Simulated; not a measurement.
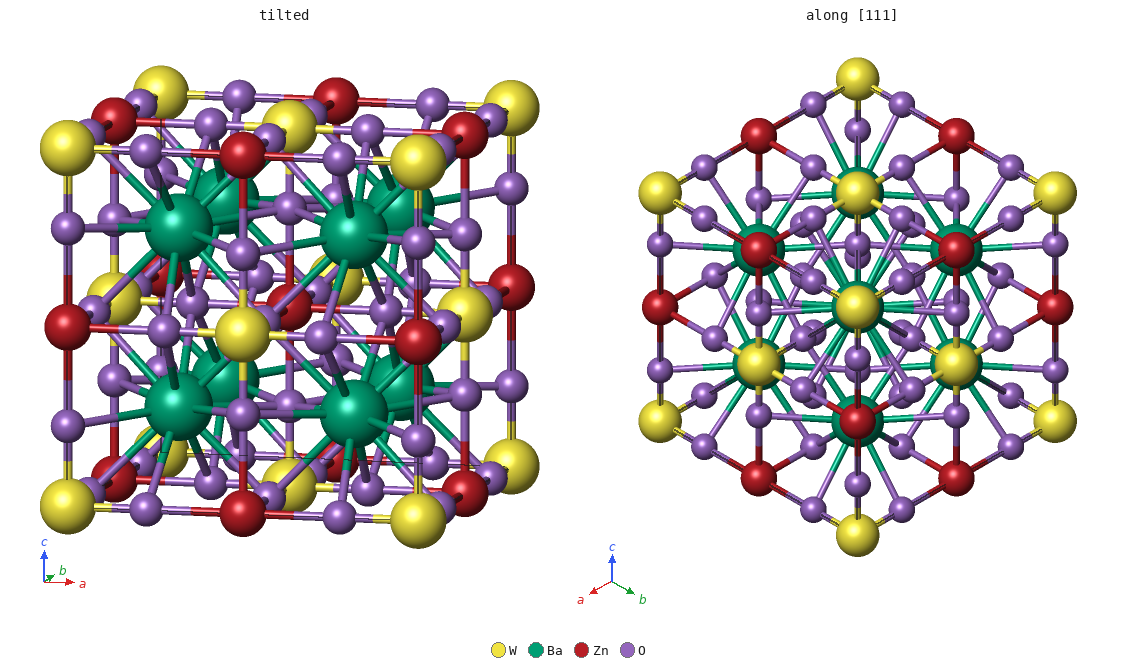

Structure drawing (ball-and-stick), viewed slightly off an axis and along [111]. The edges of the conventional unit cell are marked.

State composition, symmetry and coordination.

- The stoichiometry is Ba$_{2}$ZnWO$_{6}$.
- It is face-centred cubic, space group Fm-3m (No. 225).
- The prototype is double perovskite (elpasolite, K₂NaAlF₆ type).
- One cell contains 8 Ba, 4 Zn, 4 W, 24 O, 40 atoms in all.
- Each W atom is coordinated by six O in an octahedral arrangement. The Ba atoms are each bonded to twelve O. Zn bonds to six O in an octahedral arrangement. O bonds to four Ba, one W and one Zn in a distorted octahedral arrangement.
- The bonds build a three-dimensional framework.

The structure is a structure as deposited in the Crystallography Open Database, scaled to 104.5 % of the listed volume; no relaxation was done. It was run through an electronic-structure code as a DFT input.

At this level of theory the cell isn't at rest (compressed, at 11 GPa and force components up to 4.2 eV/Å), so its distances can differ from those at equilibrium, the more so the softer the solid.

The run behind this (10 atoms in its input) took 92 s of wall time on one thread (processor not recorded). The program was a development build.
